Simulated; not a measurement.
CaF₂: geometry relaxation (part 2 of 2)

Continued. System: CaF₂ (Fm-3m, 3 atoms in the cell). Method: DFT LDA, scalar-relativistic, plane waves, PAW, no spin polarisation; cutoff 420 eV, 8×8×8 k-mesh, fixed occupations. The structure derives from an entry of the Crystallography Open Database. It belongs to a series of runs on one base structure; here: relaxed at 1 GPa.

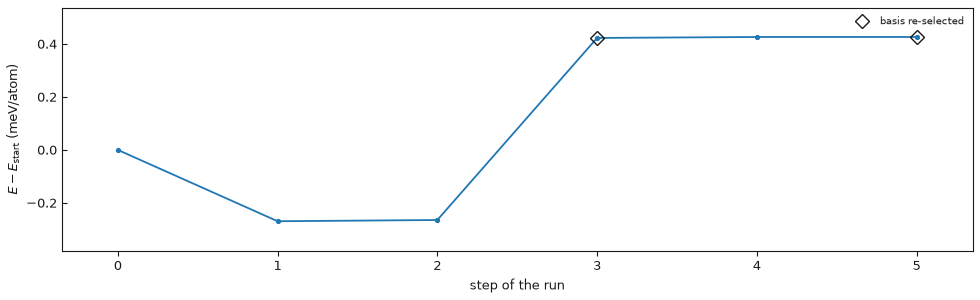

Progress of the relaxation, step by step (the first geometry is step 0 here and step 1 in the log). No atom moves by more than 0.005 Å relative to the cell. Cell: a = b = c 5.326 → 5.309 Å (−0.3 %). Volume −1.0 %. Among the contacts that change: Ca1–F2 2.306 → 2.299 Å. The space group stays Fm-3m (No. 225). After 3 geometry steps the energy has risen by 0.4 meV per atom. With the target pressure of 1 GPa, the enthalpy E + pV changes by −0.3 meV per atom. All forces vanish by symmetry, so only the cell relaxes. Pressure: 0.00 GPa at the start and 0.99 GPa at the end. 1 further SCF at an unchanged geometry re-selected the plane-wave basis for the new cell. The energy change given includes the shifts at the re-selections in mid-walk, which come without any move. A last SCF at the same geometry on a re-selected plane-wave basis shifts the energy by next to nothing (0.0 meV per atom). (Atoms are counted from 1 in the order of the input.)

```
basis re-selected at this cell: Δ(F+E_penalty+E_count) = -5.402e-10 eV, ΔP = -0.003 GPa vs the last step (what re-selecting the basis moved, of the pressure what is left beyond the Pulay correction that the steps carried, after the strain that the cell walked since its last selection, with what the two solves' SCF thresholds leave and, on support functions, any second-order correction that the steps lacked; it is no measure of the basis error at this ecutwfc). This SCF's stress stands 6.34e-3 GPa from its target on what of the cell is left free (relax.cell.stress_tol is 2.00e-2 GPa) and its largest allowed force component is 2.16e-17 eV/Å (relax.f_tol is 1.00e-3 eV/Å): within both
SCF converged after 6 iterations
Free energy (F): -3366.654798 eV
Harris-Foulkes:  -3366.654798 eV  (|F-HF|=0.00e0)
Internal energy: -3366.654798 eV  (E = F + TS)
E sigma→0 (E₀):  -3366.654798 eV
Fermi energy:    3.756301 eV
--- Per-component energies (eV) ---
  E_band       = -171.367604
  E_kinetic    = 692.244688
  E_local      = -1717.654507  (includes V_loc(G=0)·N_el)
  E_nonlocal   = 218.490971
  E_hartree    = 605.564791
  E_xc         = -293.627146
  E_vxc        = -375.123769  (∫ρ·V_xc dr)
  E_paw        = -1191.693963  (= ΣΔE_a)
  E_vpaw       = -200.458687  (= ΣTr[D̂ρ^β])
  E_aug_tail   = 0.004106  (compensation charges beyond the density's cutoff)
  E_ewald      = -1680.493408
  E_core_change = 0.509669  (= ΣΔE_core)
  E_smearing   = -0.000000  (= −TS)
  E_closure    = 0.000000  (closes the sum)
  Σ components = -3366.654798   (vs F -3366.654798, Δ=0.00e0)
--- Forces (eV/Å), atoms counted from 1 ---
  atom   1  Ca    -0.00000000     0.00000000     0.00000000
  atom   2  F     -0.00000000    -0.00000000     0.00000000
  atom   3  F      0.00000000     0.00000000     0.00000000
  max |Σ_I F_I| component: 1.04e-17 eV/Å
--- Stress (GPa, compression-positive) ---
        0.993663      -0.000000      -0.000000
       -0.000000       0.993663      -0.000000
       -0.000000      -0.000000       0.993663
  P = ⅓ Tr σ = 0.9937 GPa (9.937 kbar)
--- Band table (eV; the first three rows and the last of 29) ---
  k-point 0: bands = ["-31.3731", "-16.0040", "-15.0495", "-12.5568", "-12.5568", "-12.5568", "1.3088", "1.3088", "1.3088", "3.4838", "3.4838", "3.4838", "11.1978", "13.1141", "13.1141", "15.6387"]
  k-point 1: bands = ["-31.3646", "-16.0603", "-15.1020", "-12.5664", "-12.5664", "-12.4685", "1.3920", "1.3920", "1.4705", "3.2768", "3.4012", "3.4012", "11.6176", "13.1572", "13.1572", "15.4642"]
  k-point 2: bands = ["-31.3440", "-16.1597", "-15.2701", "-12.5894", "-12.5894", "-12.2440", "1.6069", "1.6069", "1.8498", "2.8462", "3.1954", "3.1954", "12.5388", "13.2566", "13.2566", "15.1794"]
  k-point 28: bands = ["-31.2954", "-16.0302", "-16.0302", "-12.7249", "-12.1204", "-12.1204", "1.2100", "1.3710", "2.6039", "2.6039", "3.4275", "3.6517", "12.2244", "13.8222", "14.1385", "14.1385"]
--- Relaxed structure (4 steps of the walk, 4 accepted, 2 SCFs on fresh bases) ---
  F+E_penalty+E_count = -3366.65479789 eV   max|allowed force component| = 2.159e-17 eV/Å   (the final SCF, on the basis selected at the relaxed cell)
  cell:  # Å, volume = 37.4072 Å³
    - [-6.560291492353072e-34, 2.654451995197141, 2.654451995197141]
    - [2.654451995197141, -7.006136545231436e-35, 2.654451995197141]
    - [2.654451995197141, 2.654451995197141, -5.09537203289559e-34]
  atoms:
    - { symbol: Ca, position: [1.3792680812171866e-34, -1.2976545852871756e-34, -1.0515585052520653e-34] }
    - { symbol: F, position: [0.25, 0.25, 0.25] }
    - { symbol: F, position: [0.75, 0.75, 0.75] }
```

Trajectory as extended XYZ (Å, eV, eV/Å), 6 frames, from step=1 to step=6:
```
3
Lattice="0.0000 2.6630 2.6630 2.6630 0.0000 2.6630 2.6630 2.6630 0.0000" Properties=species:S:1:pos:R:3:forces:R:3 step=1 energy=-3366.65608 pressure_GPa=-0.00
Ca    0.0000    0.0000    0.0000    0.0000   0.0000   0.0000
F     1.3315    1.3315    1.3315    0.0000   0.0000   0.0000
F     3.9945    3.9945    3.9945    0.0000   0.0000   0.0000
3
Lattice="0.0000 2.6563 2.6563 2.6563 0.0000 2.6563 2.6563 2.6563 0.0000" Properties=species:S:1:pos:R:3:forces:R:3 step=2 energy=-3366.65688 pressure_GPa=0.86
Ca    0.0000    0.0000    0.0000    0.0000   0.0000   0.0000
F     1.3281    1.3281    1.3281    0.0000   0.0000   0.0000
F     3.9844    3.9844    3.9844    0.0000   0.0000   0.0000
3
Lattice="0.0000 2.6551 2.6551 2.6551 0.0000 2.6551 2.6551 2.6551 0.0000" Properties=species:S:1:pos:R:3:forces:R:3 step=3 energy=-3366.65687 pressure_GPa=1.00
Ca    0.0000    0.0000    0.0000    0.0000   0.0000   0.0000
F     1.3276    1.3276    1.3276    0.0000   0.0000   0.0000
F     3.9827    3.9827    3.9827    0.0000   0.0000   0.0000
3
Lattice="0.0000 2.6551 2.6551 2.6551 0.0000 2.6551 2.6551 2.6551 0.0000" Properties=species:S:1:pos:R:3:forces:R:3 step=4 energy=-3366.65481 pressure_GPa=0.91
Ca    0.0000    0.0000    0.0000    0.0000   0.0000   0.0000
F     1.3276    1.3276    1.3276    0.0000   0.0000   0.0000
F     3.9827    3.9827    3.9827    0.0000   0.0000   0.0000
3
Lattice="0.0000 2.6545 2.6545 2.6545 0.0000 2.6545 2.6545 2.6545 0.0000" Properties=species:S:1:pos:R:3:forces:R:3 step=5 energy=-3366.65480 pressure_GPa=1.00
Ca    0.0000    0.0000    0.0000    0.0000   0.0000   0.0000
F     1.3272    1.3272    1.3272    0.0000   0.0000   0.0000
F     3.9817    3.9817    3.9817    0.0000   0.0000   0.0000
3
Lattice="0.0000 2.6545 2.6545 2.6545 0.0000 2.6545 2.6545 2.6545 0.0000" Properties=species:S:1:pos:R:3:forces:R:3 step=6 energy=-3366.65480 pressure_GPa=0.99
Ca    0.0000    0.0000    0.0000    0.0000   0.0000   0.0000
F     1.3272    1.3272    1.3272    0.0000   0.0000   0.0000
F     3.9817    3.9817    3.9817    0.0000   0.0000   0.0000
```

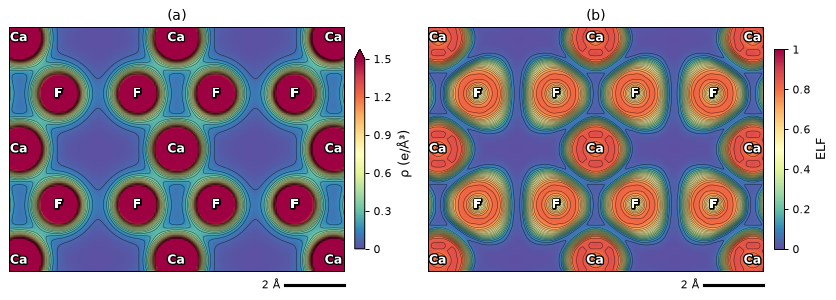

(a) valence electron density; (b) ELF on the (110) plane of the conventional cell. Atoms in the plane: Ca and F. Ca–F (2.30 Å): ρ is about 0.27 e/Å³ halfway; the ELF is about 0.05 at the midpoint, which marks ionic bonding with no shared pair. Away from the nuclei the density in this plane falls to 0.009 e/Å³ at its lowest. The strong features right at Ca lie inside the PAW spheres (semicore, d or f shells) and say nothing about bonding. The plotted fields are those of the smooth pseudo-waves, so they aren't physical inside the PAW spheres.

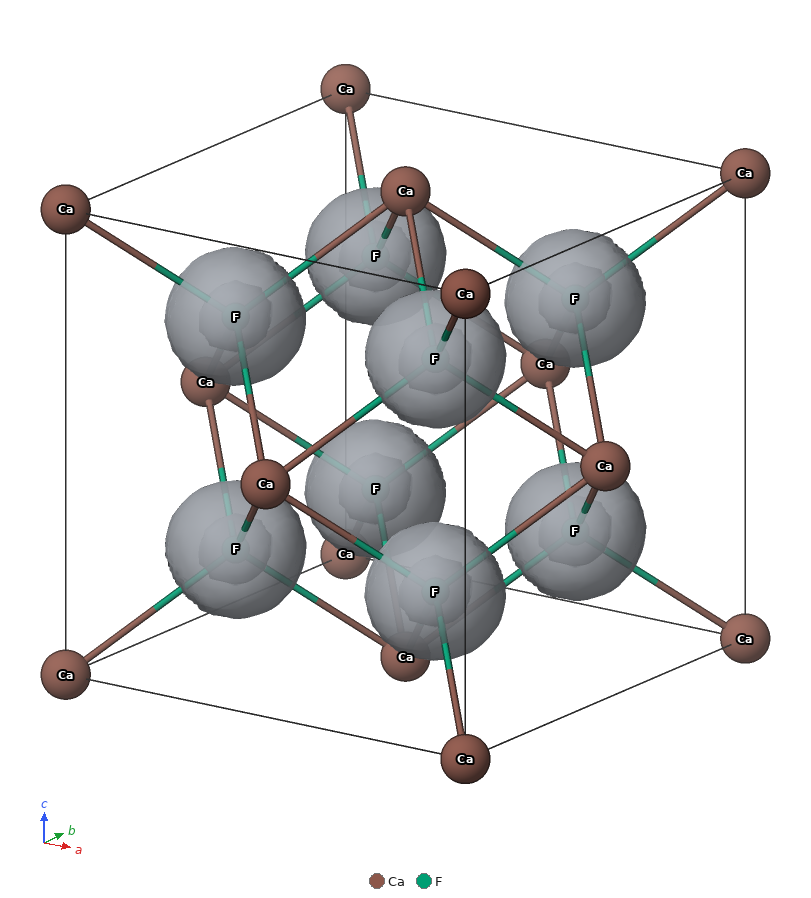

Isosurface of the electron localisation function at 0.75 (grey), seen at an oblique angle. Core shells and regions of very low density are left out. Sticks mark near contacts. The outline is the cell set on symmetry axes.

This output came from the following input.

Input:
```yaml
crystal:
  lattice:
    - [0.0, 2.6629890307, 2.6629890307]
    - [2.6629890307, 0.0, 2.6629890307]
    - [2.6629890307, 2.6629890307, 0.0]
  atoms:
    - { symbol: Ca, position: [0.0, 0.0, 0.0] }
    - { symbol: F, position: [0.25, 0.25, 0.25] }
    - { symbol: F, position: [0.75, 0.75, 0.75] }
basis:
  ecutwfc: 420
kpoints:
  mp_grid: { grid: [8, 8, 8] }
hamiltonian:
  xc: lda
scf:
  occupations: { method: fixed }
output:
  forces: true
  stress: true
  eigenvalues: true
  write_density: true
  write_potential: true
  elf: true
  volumetric_format: npy
relax:
  adjacent_minimum: "off"
  f_tol: 0.001
  max_steps: 60
  cell: { stress_tol: 0.02, p_target: 1.0 }
```

Launch command:
```bash
dft run input.yaml --threads 1 --pin off --max-ram 3072MiB --backend cpu --events-out ev --progress --plain --runs-dir out
```

Key numbers:

- outcome: converged
- space group (tolerance 0.01 Å): Fm-3m (225)
- electrons treated: 24
- free energy: −3366.6548 eV
- Fermi energy: 3.756 eV
- gap on the k-point mesh: 7.44 eV
- pressure: 0.99 GPa
- final volume: 37.41 Å³
- largest force (length of the vector) at the end: under 0.001 eV/Å
- final cell: a = 3.754 Å, b = 3.754 Å, c = 3.754 Å, α = 60.00°, β = 60.00°, γ = 60.00°
- hardware: 1 thread of Intel Xeon @ 2.50GHz (Skylake/Cascade Lake), 189 GiB of memory available, shared host
- wall time: 22 s (CPU time 14 s; the host was busy)
- peak memory: 0.31 GiB
